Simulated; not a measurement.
Mg8GaO8 (cell with a defect)

Input file:

```
crystal:
  lattice:
    - [0.0, 4.4166, 4.4166]
    - [4.4166, 0.0, 4.4166]
    - [4.4166, 4.4166, 0.0]
  atoms:
    - { symbol: Mg, position: [0.0, 0.0, 0.0] }
    - { symbol: O, position: [0.25, 0.25, 0.25] }
    - { symbol: Mg, position: [0.0, 0.0, 0.5] }
    - { symbol: O, position: [0.25, 0.25, 0.75] }
    - { symbol: Mg, position: [0.0, 0.5, 0.0] }
    - { symbol: O, position: [0.25, 0.75, 0.25] }
    - { symbol: Mg, position: [0.0, 0.5, 0.5] }
    - { symbol: O, position: [0.25, 0.75, 0.75] }
    - { symbol: Mg, position: [0.5, 0.0, 0.0] }
    - { symbol: O, position: [0.75, 0.25, 0.25] }
    - { symbol: Mg, position: [0.5, 0.0, 0.5] }
    - { symbol: O, position: [0.75, 0.25, 0.75] }
    - { symbol: Mg, position: [0.5, 0.5, 0.0] }
    - { symbol: O, position: [0.75, 0.75, 0.25] }
    - { symbol: Mg, position: [0.5, 0.5, 0.5] }
    - { symbol: O, position: [0.75, 0.75, 0.75] }
    - { symbol: Ga, position: [0.37563681, 0.3661884, 0.8766375], spin: 1.0 }
magnetization:
  spin_polarized: true
basis:
  ecutwfc: 420.0
kpoints:
  mp_grid: { grid: [2, 2, 2] }
hamiltonian:
  xc: lda
  pseudopotentials: { kind: paw, paw: { folder: soft_1 } }
scf:
  occupations: { method: gaussian, width: 0.02 }
  lower_state_search: "off"
relax:
  f_tol: 0.03
  max_steps: 60
  adjacent_minimum: "off"
output:
  write_density: true
  write_potential: true
  elf: true
  volumetric_format: npy
```

Run with:

```sh
dft run input.yaml --threads 2 --pin off --max-ram 5120MiB --backend cpu --events-out ev --progress --plain --runs-dir out
```

The fields are those of the run's last geometry, not of the input's.

The SCF solution may not be the lowest one; PAW files of the earlier set (soft_1); the program warned that a starting moment wasn't kept; spin-polarised.

These are results of DFT LDA, scalar-relativistic, plane waves, PAW, not measurements.

> What will maps of the valence pseudo-density and electron localisation function show?

Mg–O (1.96 Å): ρ at the midpoint is about 0.48 e/Å³; the ELF peaks at about 0.85 in the valence shell of O, 0.7 Å from its nucleus, and is about 0.35 at the midpoint (a largely ionic contact).
Ga–O (2.13 Å): the density is about 0.46 e/Å³ at the midpoint; the ELF peaks at about 0.80 in the valence shell of O, 0.6 Å from its nucleus, and drops to about 0.20 between the two atoms; no shared electron pair shows on this line.
Mg–O (2.02 Å): ρ at the midpoint is about 0.39 e/Å³; the ELF peaks at about 0.85 in the valence shell of O, 0.6 Å from its nucleus, and is about 0.35 at the midpoint; an ionic contact with no shared pair.
Mg–O (2.04 Å): ρ is about 0.39 e/Å³ halfway; the ELF peaks at about 0.85 in the valence shell of O, 0.6 Å from its nucleus, and is about 0.35 at the midpoint: a closed-shell, largely ionic contact.

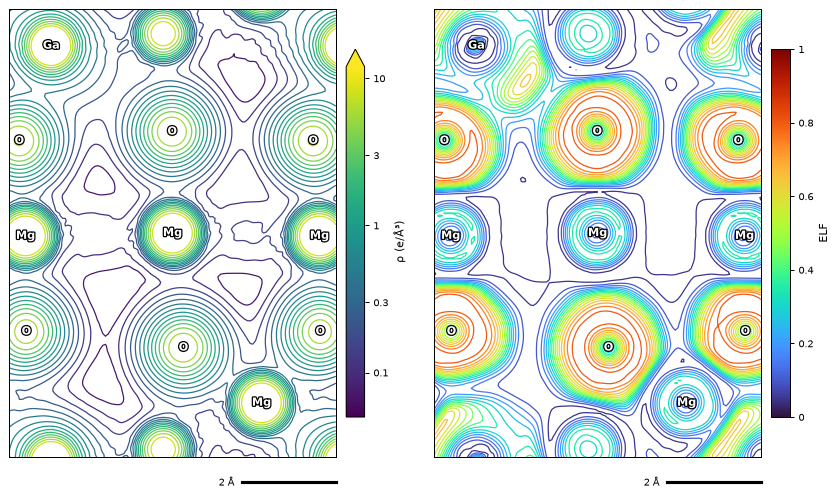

Computed valence pseudo-density and electron localisation function on the (101̄) plane of the calculation cell, in this order. Atoms just off the plane (Mg, 0.3 Å away) can leave unmarked features too.

The LDA relaxation behind this (17 atoms in its input) took 2.8 min of wall time on 2 threads of Intel Xeon Platinum 8488C (Sapphire Rapids), with a peak memory of 0.64 GiB. The host was shared with other jobs. The program was a development build.
